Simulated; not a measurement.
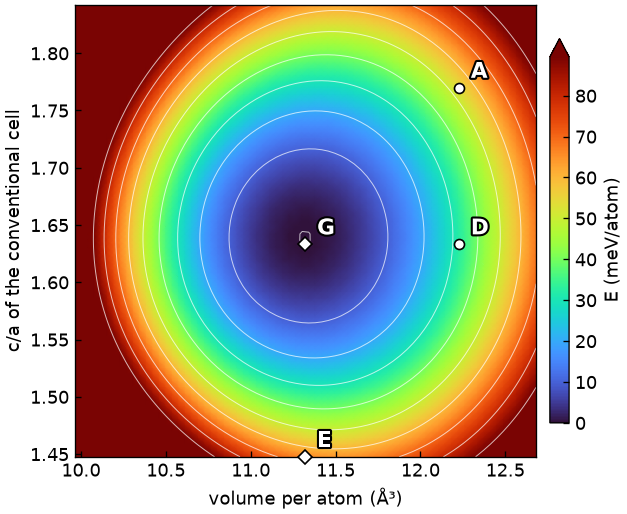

Cu (P6_3/mmc, No. 194; 2 atoms in the cell). The energy is mapped over volume and the cell's shape. The first coordinate is: volume per atom; the second: c/a of the conventional cell. Nothing is relaxed (symmetry fixes all fractional coordinates). The grid has 7 × 7 points. Points are written as (first, second). Energies are in meV/atom, from the lowest grid point. These are results of DFT PBEsol, scalar-relativistic, plane waves, PAW, not measurements. Settings: cutoff 520 eV, k-mesh 24×24×12 in the order of the run's cell vectors, gaussian smearing 0.15 eV, no spin polarisation.

The picture shows a smooth colour map with a few white contour lines, one colour for all values above the top of the scale, lettered points. Between grid points the surface is interpolated.

> Is G the lowest point of the computed grid?

Yes. G, at (11.32 Å³, 1.633), has the lowest energy of the grid.

> What kind of point is each of A, D, G: minimum, saddle, maximum or slope?

A: on a slope; D: on a slope; G: minimum. (In these two coordinates alone; a stationary point may lie a little off the grid point.)

The run behind this (2 atoms in its input) took 20 min of wall time on one thread of Arm Neoverse N1. Launch command: `dft run input.yaml --threads 1 --pin off --max-ram 2048MiB --backend cpu --events-out ev --progress --plain --runs-dir out`. The host was shared, and the program was a development build.
